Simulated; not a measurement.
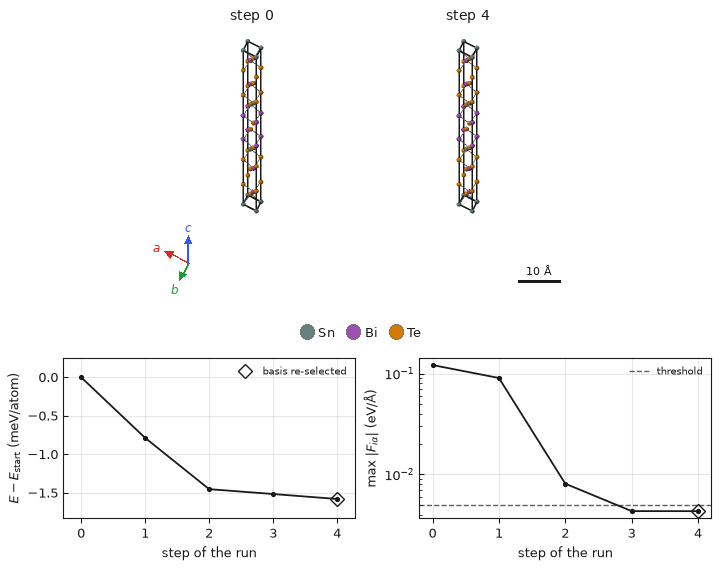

First and last geometry of a relaxation of solid SnBi2Te4 (set up in R-3m), with the history of the run. A ball-and-stick model of the conventional cell (3 times the calculation's cell), seen from a free direction. Lengths and directions refer to the drawn axes.

The calculation used DFT PBE, scalar-relativistic, plane waves, PAW. Set-up: plane-wave cutoff 420 eV; k-point mesh 9 × 9 × 9; occupations gaussian; smearing width 0.02 eV; no spin polarisation; cell and atoms relaxed; force threshold 0.005 eV/Å; at most 80 steps.

Did the run converge, and what did it change?

It converged. The largest moves relative to the cell, 0.038 Å, are those of Te atoms. By element the largest moves are Te 0.038 Å, Bi 0.029 Å. Sn stays in place. The volume changes by +1.1 %, with a = b 4.439 → 4.467 Å (+0.6 %), c 43.366 → 43.309 Å (−0.1 %). Near-neighbour distances that change, for instance: Sn–Te 3.166 → 3.190 Å, Bi–Te 3.072 → 3.089 Å, Bi–Te 3.287 → 3.303 Å. The space group stays R-3m (No. 166). Over 3 accepted moves (4 points after the start) the energy falls by 1.6 meV per atom. Largest force component: 0.12 eV/Å at the start, 0.0043 eV/Å at the end. The pressure goes from 0.76 to 0.01 GPa. At 1 point the geometry stayed and the basis and grid were re-selected for the new cell (energy shift of 0.1 meV per atom at most each time).

The PBE cell relaxation behind this (7 atoms in its input) took 65 s on 4 threads (processor not recorded). Command: `dft run input.yaml --threads 4 --pin off --max-ram 9216MiB --backend cpu --events-out ev --progress --plain --runs-dir out`. The program was a development build.
